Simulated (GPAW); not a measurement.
# FeO (Wuestite) (R-3m) in GPAW: a series of runs

The runs below take FeO (Wuestite) through single point, with PBE, RPBE.

All numbers are computed with GPAW 26.7.0; they aren't measurements. Logs are shortened: lines on timing, memory, paths and dates and some standing lists are left out, and cuts for length are marked. The log counts tension as positive stress, the text compression.

### 1 Starting point

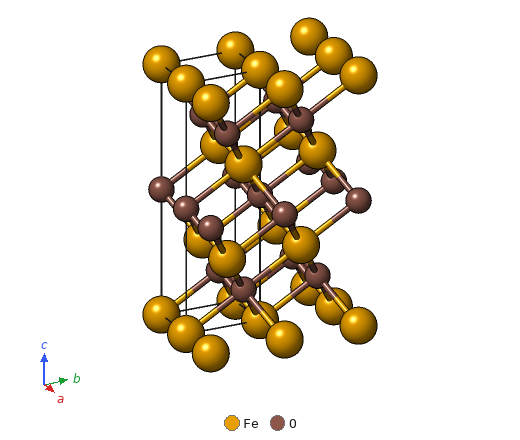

The structure, seen slightly off an axis (iron amber, oxygen brown).

### 2 Single point, PBE, collinear spin, ferromagnetic start

run.py

```python
from ase.dft.bandgap import bandgap
from ase.io import read, write
from ase.units import Bohr, GPa
from gpaw import GPAW, PW
from gpaw.elf import elf_from_dft_calculation

atoms = read('POSCAR')
atoms.set_initial_magnetic_moments([3.0, 0.0])

calc = GPAW(mode=PW(800),
            xc='PBE',
            kpts={'size': (11, 11, 11), 'gamma': True},
            occupations={'name': 'methfessel-paxton', 'order': 0, 'width': 0.05},
            nbands=17,
            convergence={'density': 1e-05, 'energy': 1e-05},
            maxiter=150,
            txt='gpaw.txt')
atoms.calc = calc
energy = atoms.get_potential_energy()
forces = atoms.get_forces()
stress = atoms.get_stress()
calc.write('gs.gpw')
write('result.traj', atoms)
print(f'Energy: {energy:.6f} eV')
print('Forces (eV/A):')
print(forces.round(4))
print('Stress (GPa):', (stress / GPa).round(3))
print('Moments:', calc.get_magnetic_moments().round(3))
print('Fermi level:', round(calc.get_fermi_level(), 4), 'eV')
print(f'Gap: {bandgap(calc)[0]:.4f} eV, direct: {bandgap(calc, direct=True)[0]:.4f} eV')

# fields on the real-space grid
write('density.cube', atoms, data=calc.get_pseudo_density() * Bohr**3)
write('potential.cube', atoms, data=calc.get_electrostatic_potential())
write('spin.cube', atoms, data=(calc.get_pseudo_density(spin=0) - calc.get_pseudo_density(spin=1)) * Bohr**3)
write('elf.cube', atoms, data=elf_from_dft_calculation(calc).data)
```

POSCAR

```
FeO
1.0
    1.5188209023      0.8768916568      2.5195772846
   -1.5188209023      0.8768916568      2.5195772846
    0.0000000000     -1.7537833136      2.5195772846
Fe O
1 1
Direct
    0.0000000000      0.0000000000      0.0000000000
    0.5000000000      0.5000000000      0.5000000000
```

Potentials or basis: GPAW PAW data sets (gpaw-data 1.2.1), pw.

Launch:

```
$ OMP_NUM_THREADS=1 python run.py
```

gpaw.txt:

```text
__  _  _
 | _ |_)|_||  |
 |__||  | ||/\| - 26.7.0

Input parameters:
  mode=PW(ecut=800.0),
  convergence={'density': 1e-05, 'energy': 1e-05},
  kpts=MonkhorstPack(size=(11, 11, 11), gamma=True),
  maxiter=150,
  nbands=17,
  occupations=Occupations(name='methfessel-paxton', order=0, width=0.05),
  xc=XC(name='PBE')

Diagonalizing LCAO Hamiltonian
Converting LCAO to pw mode

       O

       Fe

Atoms  # Å, Bohr magnetons
|   | symbol |        x |        y |        z |    initial magnetic moments |
|---|--------|----------|----------|----------|-----------------------------|
| 0 |     Fe | 0.000000 | 0.000000 | 0.000000 | ( 0.0000,  0.0000,  3.0000) |
| 1 |      O | 0.000000 | 0.000000 | 3.779366 | ( 0.0000,  0.0000,  0.0000) |

Unit cell  # Å
| periodic |         x |         y |        z |  lengths |    angles |
|----------|-----------|-----------|----------|----------|-----------|
|      yes |  1.518821 |  0.876892 | 2.519577 | 3.069858 | 59.306913 |
|      yes | -1.518821 |  0.876892 | 2.519577 | 3.069858 | 59.306913 |
|      yes |  0.000000 | -1.753783 | 2.519577 | 3.069858 | 59.306913 |

Number of symmetries: 12
Symmetry operations  # r_c * U_cc + t_c -> r_c
|    | kind |            matrix            |
|----|------|------------------------------|
|  0 |  E   |  1, 0, 0,  0, 1, 0,  0, 0, 1 |
|  1 |  σ   |  1, 0, 0,  0, 0, 1,  0, 1, 0 |
|  2 |  σ   |  0, 1, 0,  1, 0, 0,  0, 0, 1 |
|  3 |  C3  |  0, 1, 0,  0, 0, 1,  1, 0, 0 |
|  4 |  C3  |  0, 0, 1,  1, 0, 0,  0, 1, 0 |
|  5 |  σ   |  0, 0, 1,  0, 1, 0,  1, 0, 0 |
|  6 |  C2  |  0, 0,-1,  0,-1, 0, -1, 0, 0 |
|  7 |  S6  |  0, 0,-1, -1, 0, 0,  0,-1, 0 |
|  8 |  S6  |  0,-1, 0,  0, 0,-1, -1, 0, 0 |
|  9 |  C2  |  0,-1, 0, -1, 0, 0,  0, 0,-1 |
| 10 |  C2  | -1, 0, 0,  0, 0,-1,  0,-1, 0 |
| 11 |  i   | -1, 0, 0,  0,-1, 0,  0, 0,-1 |

BZ-sampling:
  Number of BZ points: 1331
  Number of IBZ points: 146

  Monkhorst-Pack size: [11, 11, 11]
  Monkhorst-Pack shift: [0, 0, 0]

K-points  # in reciprocal-cell coordinates
|     |                                coordinates |     weight |
|-----|--------------------------------------------|------------|
|   0 | (  0.00000000,   0.00000000,   0.00000000) | 0.00075131 |
|   1 | (  0.09090909,   0.00000000,  -0.09090909) | 0.00450789 |
|   2 | (  0.09090909,   0.00000000,   0.00000000) | 0.00450789 |
|   3 | (  0.09090909,   0.09090909,  -0.09090909) | 0.00450789 |
|   4 | (  0.09090909,   0.09090909,   0.00000000) | 0.00450789 |
|   5 | (  0.09090909,   0.09090909,   0.09090909) | 0.00150263 |
|   6 | (  0.18181818,  -0.09090909,  -0.09090909) | 0.00450789 |
|   7 | (  0.18181818,   0.00000000,  -0.18181818) | 0.00450789 |
|   8 | (  0.18181818,   0.00000000,  -0.09090909) | 0.00901578 |
|   9 | (  0.18181818,   0.00000000,   0.00000000) | 0.00450789 |
| ... |                                            |            |
| 145 | (  0.45454545,   0.45454545,   0.45454545) | 0.00150263 |

Plane wave coefficients: 1046
Cutoff: 800.0 eV

Spin-components: 2 (collinear spins)
Bands:           17
Projectors:      11
Spin-degeneracy: 1
Datatype:        complex128

Parallelization:
  kpt:    1
  domain: 1
  band:   1

Density:
  Valence electrons: 14.0
  Components: 2
  Grid points: [21 21 21]
  Charge: 0.0  # |e|

Potential:
  Grid points: [21 21 21]

species:
  Fe:
    name:    Iron
    Z:       26.0
    valence: 8
    core:    18
    charge:  0.0  # [|e|]
    compensation charges:
      type: gauss
      rc: 0.33  # [Å]
      lmax: 2
    cutoffs:
      filter: 2.06  # [Å]
      core: 2.67  # [Å]
    projectors
    | kind |    occ | energy [eV] | rcut [Å] |
    |------|--------|-------------|----------|
    |   4s |  2.000 |      -5.291 |    1.164 |
    |   4p |  0.000 |      -1.326 |    1.058 |
    |   3d |  6.000 |      -7.505 |    1.058 |
    |    s |        |      21.920 |    1.164 |
    |    p |        |      25.885 |    1.058 |
    |    d |        |      19.706 |    1.058 |

    Using partial waves for Fe as LCAO basis

  O:
    name:    Oxygen
    Z:       8.0
    valence: 6
    core:    2
    charge:  0.0  # [|e|]
    compensation charges:
      type: gauss
      rc: 0.21  # [Å]
      lmax: 2
    cutoffs:
      filter: 1.17  # [Å]
      core: 0.83  # [Å]
    projectors
    | kind |    occ | energy [eV] | rcut [Å] |
    |------|--------|-------------|----------|
    |   2s |  2.000 |     -23.961 |    0.688 |
    |   2p |  4.000 |      -9.029 |    0.598 |
    |    s |        |       3.251 |    0.688 |
    |    p |        |      18.182 |    0.598 |
    |    d |        |       0.000 |    0.619 |

    Using partial waves for O as LCAO basis

Reference energy: -36660.306901  # eV

eigensolver:
  PPCG
  Converge bands: occupied
  niter=2

density mixing:
  MSR1-Mixer
  Pratt-step length: 0.05
  Maximum mixing coefficient: 0.75
  Old densities: 10
  SVD Regularization: 0.005
  Good broyden scale: 1.0
  Trust region scale: 1.0
  Backstep threshold: 4.0
  History deletion threshold: 6.0
  Fourier metric: weight=20.0, sigma=0.015

occupation numbers:
  Methfessel-Paxton:
    width: 0.0500  # eV
    order: 0

poisson solver:
  ecut: 6400.0  # eV

xc functional:
  name: PBE with 2 nearest neighbor stencil

convergence criteria:
- Maximum integral of absolute [dens]ity change: 1e-05 electrons / valence electron
- Maximum [total energy] change in last 3 cyles: 1e-05 eV / valence electron
- Maximum integral of absolute [eigenst]ate change: 4e-08 eV^2 / valence electron
maximum number of iterations: 150

SCF iterations
|iter     | |      energy | eigst |  dens |  magmom |
|---------|-|-------------|-------|-------|---------|
|iter:   1| |  -16.395096 | -0.09 |       |  +3.0024|
|iter:   2| |  -16.174116 | -2.02 | -0.73 |  +3.0524|
|iter:   3| |  -15.860581 | -1.73 | -0.76 |  +3.5987|
|iter:   4| |  -15.908734 | -2.56 | -1.26 |  +3.8678|
|iter:   5| |  -15.919408 | -3.52 | -1.67 |  +4.0056|
|iter:   6| |  -15.918873 | -4.38 | -2.35 |  +4.0069|
|iter:   7| |  -15.919081 | -4.85 | -2.64 |  +4.0034|
|iter:   8| |  -15.919104 | -5.94 | -3.18 |  +4.0017|
|iter:   9| |  -15.919106c| -7.14 | -3.72 |  +4.0013|
|iter:  10| |  -15.919106c| -8.02c| -4.64 |  +4.0014|
|iter:  11| |  -15.919106c| -8.58c| -5.07c|  +4.0015|

Converged in 11 steps
Energy contributions relative to reference atoms: (reference = -36660.306901)

Energy contributions:
  Kinetic:          27.552971
  Coulomb:         -24.367680
  Zero:              0.249108
  External:          0.000000
  Xc:              -19.352529
  Entropy:          -0.001954
  Spinorbit:         0.000000
  ----------------------------
  Free energy:     -15.920083
  Extrapolated:    -15.919106

dipole moment: (0.000000, -0.000000, -18.139187)  # |e|*Ang

Total magnetic moment: (0.000000, 0.000000, 4.001498)

Local magnetic moments
|        x |        y |        z |
|----------|----------|----------|
| 0.000000 | 0.000000 | 3.547702 |  # Fe   0
| 0.000000 | 0.000000 | 0.235031 |  # O    1

Fermi level: 9.217
Eigenvalues  # (at kpt = [0.000, 0.000, 0.000])
| band index |      eig [eV] | occ [0-1] |      eig [eV] | occ [0-1] |
|------------|---------------|-----------|---------------|-----------|
|          0 |       -11.575 |     1.000 |       -11.061 |     1.000 |
|          1 |         5.238 |     1.000 |         5.773 |     1.000 |
|          2 |         5.291 |     1.000 |         5.877 |     1.000 |
|          3 |         5.338 |     1.000 |         5.877 |     1.000 |
|          4 |         5.338 |     1.000 |         8.418 |     1.000 |
|          5 |         5.355 |     1.000 |         8.506 |     1.000 |
[... 9 lines left out ...]
|         15 |        29.584 |     0.000 |        31.282 |     0.000 |
|         16 |        29.584 |     0.000 |        31.282 |     0.000 |

No gap
No difference between direct/indirect transitions

Forces  # eV/Ang
|       x |       y |        z |
|---------|---------|----------|
| 0.00000 | 0.00000 |  0.00000 |  # Fe   0
| 0.00000 | 0.00000 | -0.00000 |  # O    1

Stress tensor  # eV/Ang^3
|        x |        y |        z |
|----------|----------|----------|
| 0.000123 | 0.000000 | 0.000000 |
| 0.000000 | 0.000123 | 0.000000 |
| 0.000000 | 0.000000 | 0.004894 |

# Writing to gs.gpw (mode='')
```

Wall time 2.3 min (1 thread of Arm Neoverse V1, shared host); peak memory 0.26 GiB.

Results:

| Item | Value |
| --- | --- |
| Free energy | -15.9201 eV |
| Pressure | -0.3 GPa |
| Band gap on the k mesh | none (metal or under the smearing width) |
| Net moment | 4.00 μB per cell |
| Site moments | Fe +3.55; O +0.23 μB |

Stress tensor (GPa, compression positive):
```
-0.02  0.00  0.00
 0.00 -0.02  0.00
 0.00  0.00 -0.78
```

The maps below are laid out on the conventional cell.

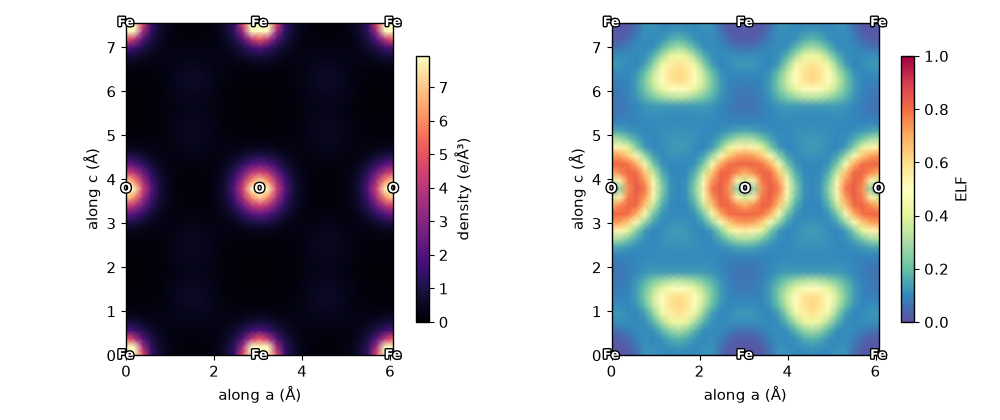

Density (left) and ELF (right) in the ac plane at y = 0.000 (fractional), which holds Fe and O. Only atoms in the plane are labelled; the density scale stops at 7.93 e/Å³. Both are smooth PAW fields of the valence electrons: close to the nuclei they are not physical.

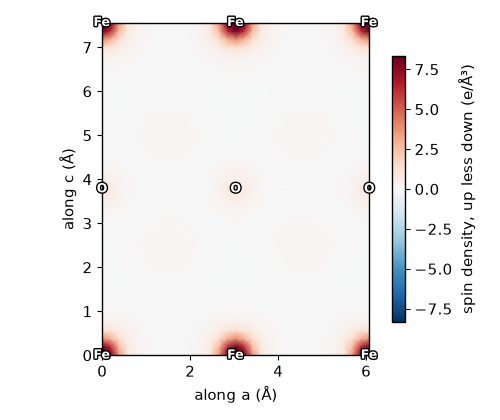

Spin density in the ac plane at y = 0.000 (fractional), which holds Fe and O.

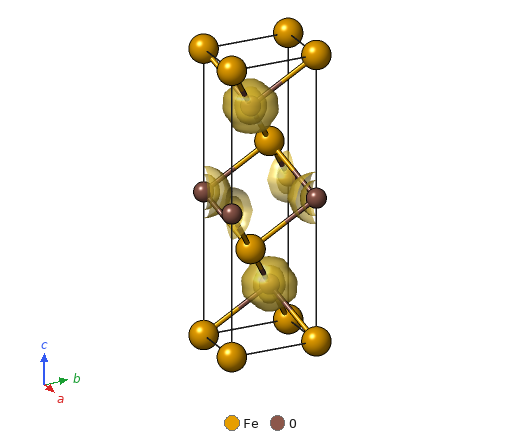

Surface of ELF = 0.78, just under the lower of the main maxima, in one cell; it is cut at the cell's faces.

Maxima of ELF: 0.84 in the shell around O, 0.6 Å from O.

Caveat: a cell with one magnetic atom can't hold antiferromagnetic order, which such compounds often take; semilocal functionals often make such compounds metallic where correlation or magnetic order opens a gap, which also shifts bond lengths. With open d or f shells a metallic result of PBE can be an artefact of self-interaction; +U or a hybrid may open a gap.

(Continued in part 2 of 2.)
